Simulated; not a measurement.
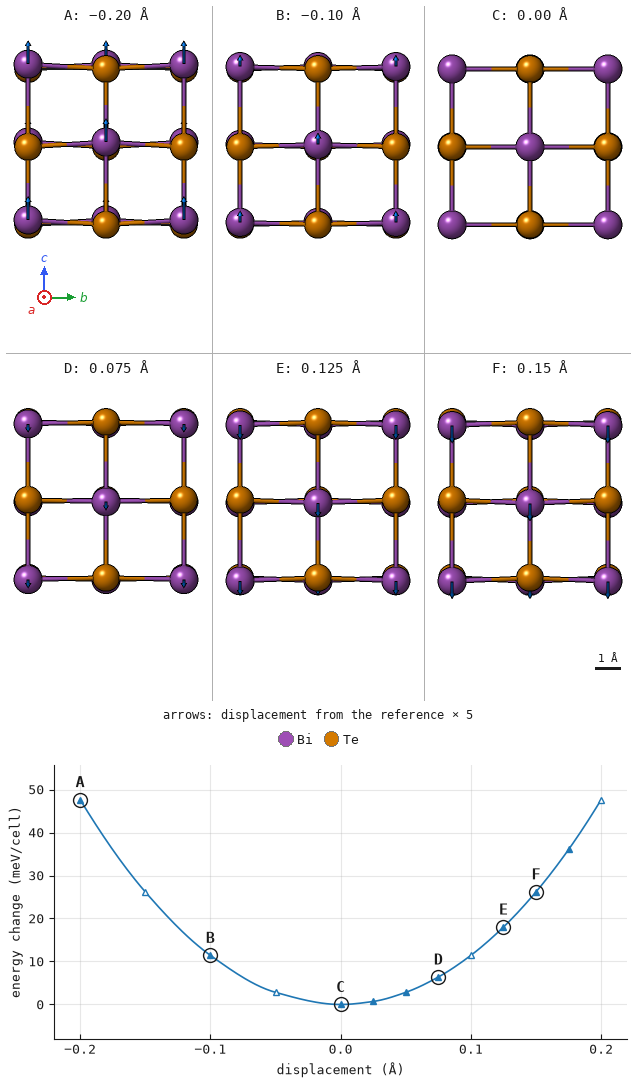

Solid BiTe (Fm-3m): the whole Bi sublattice is shifted rigidly, towards the nearest copy of atom 2 (Te) at 3.235 Å, all else fixed. The lettered frames are marked on the plot. Hollow markers are points alike by symmetry, not computed again. Style: ball-and-stick. Shown: the conventional cell (4 times the calculation's cell), along the a axis. Blue arrows: displacements from the reference. Lengths and directions refer to the drawn axes.

Level of theory: DFT PBEsol, scalar-relativistic, plane waves, PAW. Settings: plane-wave cutoff 420 eV; k-point mesh 14 × 14 × 14; occupations gaussian; smearing width 0.15 eV; no spin polarisation. Energies (free energies at the smearing named) are counted from the cell as listed in its source, which wasn't relaxed.

**Read off the main features of the energy profile.**

Of the computed points the lowest is at the displacement 0.00 Å, 0.0 meV/cell. At the ends of the scan the energy is 47.7 meV/cell (−0.20 Å) and 47.7 meV/cell (0.20 Å). A fit over the points gives a curvature at zero of about 2.3 eV/Å² per cell. The well is symmetric. At the highest point the shortest interatomic distance is 3.04 Å, against 3.23 Å in the reference. The distortion takes the space group from Fm-3m to I4mm.

Cost: 9 of the runs behind this (PBEsol single point; inputs of 2 atoms) needed 4.4 to 78 s of wall time each (median 55 s), on one thread of Intel Xeon 6975P-C (Granite Rapids) or Intel Xeon at 2.5 GHz (Skylake/Cascade Lake). The hosts were shared, so the times are rough. The program was a development build.
